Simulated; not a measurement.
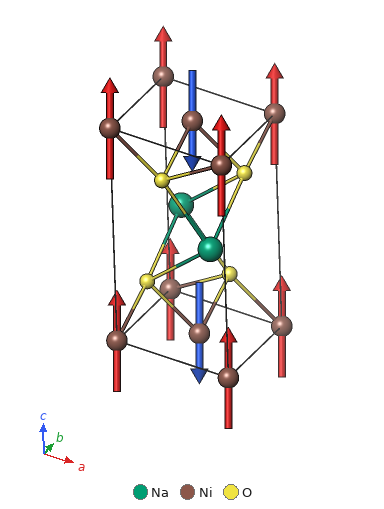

View slightly off an axis, drawn as a ball-and-stick model. Lines trace the edges of the cell (the run's own, in a reduced setting). Arrows are the site magnetic moments above 0.25 μB (those induced on non-metal atoms are left out); longer means larger, and red and blue are up and down (without spin-orbit coupling the axis itself is arbitrary).

This is one of several states within 2 meV/atom of each other for NaNiO2. The calculation used DFT, PAW plane waves, r2SCAN, with a kinetic-energy cutoff of 500 eV, k-points about 0.38 Å⁻¹ apart, Fermi-Dirac smearing of 0.079 eV, collinear spins.

Which kind of magnetic order is this?

Answer. Antiferromagnetic (within this cell). Site moments: 1 Ni +0.9 μB and 1 Ni −0.9 μB. The net spin moment of the whole cell is 0.0 μB.

What is drawn is a structure as deposited in the Crystallography Open Database, scaled to 99.3 % of the listed volume; it hasn't been relaxed. It was run through an electronic-structure code as a DFT input.

At this level of theory the cell isn't at rest (stretched, at -5 GPa and force components up to 1.0 eV/Å), so its distances can differ from those at equilibrium, the more so the softer the solid, and its magnetic state may change on relaxation.

Timing: the run behind this (8 atoms in its input) took 3 min of wall time on one thread (processor not recorded). The program was a development build.
